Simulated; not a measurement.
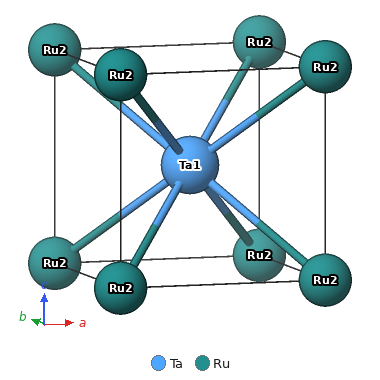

Two computed energy maps of cells of TaRu. The picture above is the structure of the first map.

Map 1

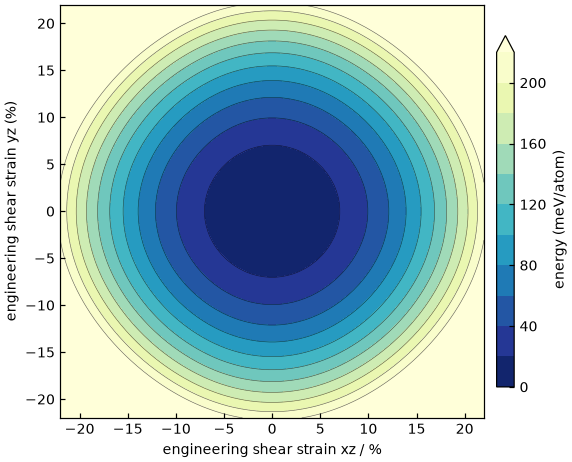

TaRu (Pm-3m, No. 221; 2 atoms in the cell). The energy is mapped over two homogeneous strains (x, y and z along the cube axes). First axis: engineering shear strain xz. Second axis: engineering shear strain yz. Nothing is relaxed (symmetry fixes all fractional coordinates). The grid has 9 × 9 points; 15 points were computed and 66 follow by symmetry. Points are written as (first, second). Energies are in meV/atom, from the lowest grid point. This map comes from DFT PBE, scalar-relativistic, plane waves, PAW. Settings: cutoff 420 eV, k-mesh 14×14×14, gaussian smearing 0.15 eV, no spin polarisation.

The picture shows filled contours, one colour for all values above the top of the scale. Between grid points the surface is interpolated.

Map 2

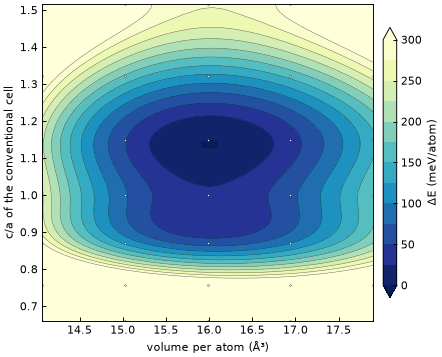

TaRu (Pm-3m, No. 221; 2 atoms in the cell). 
- The energy is mapped over volume and the cell's shape.
- First axis: volume per atom. Second axis: c/a of the conventional cell.
- Nothing is relaxed (symmetry fixes all fractional coordinates).
- The grid has 5 × 7 points.
- Points are written as (first, second).
- Energies: meV/atom, counted from the lowest grid point.
- This map comes from an electronic-structure code, DFT PBE, scalar-relativistic, plane waves, PAW. Settings: cutoff 420 eV, k-mesh 16×16×16, gaussian smearing 0.15 eV, no spin polarisation.

Drawn: filled contours, dots at the grid points, one colour for all values above the top of the scale. Between grid points the surface is interpolated.

Summarise the maps one by one.

Map 1: The lowest grid point is at (0.0 %, 0.0 %). No other kind of well shows on this grid. The highest grid point, (−22.0 %, −22.0 %), lies 516 meV/atom above the lowest. Round the minimum the contours are nearly round: the two directions are equally stiff and uncoupled.
Map 2: The lowest grid point is at (15.98 Å³, 1.149). The reference structure, at (15.98 Å³, 1.000), is a saddle of this map. The highest grid point, (14.06 Å³, 0.659), lies 1383 meV/atom above the lowest. Round the minimum the two coordinates are nearly uncoupled. The reference (Pm-3m) is not the lowest structure on this map: a distortion lowers the energy (space group P4/mmm at the lowest grid point).

Maps 1, 2 start from a relaxed reference structure. Do they show a way to lower its energy?

Yes. In map 2 the point (15.98 Å³, 1.149) lies 28 meV/atom below the reference. Elsewhere the reference is the lowest point.

Of two timed runs behind this (inputs of 2 atoms), the shorter took 5 min of wall time and the longer 5.1 min, on one thread of Arm Neoverse V2. Launch command: `dft run input.yaml --threads 1 --pin off --max-ram 2048MiB --backend cpu --events-out ev --progress --plain --runs-dir out`. The hosts were shared with other jobs. The program was a development build.
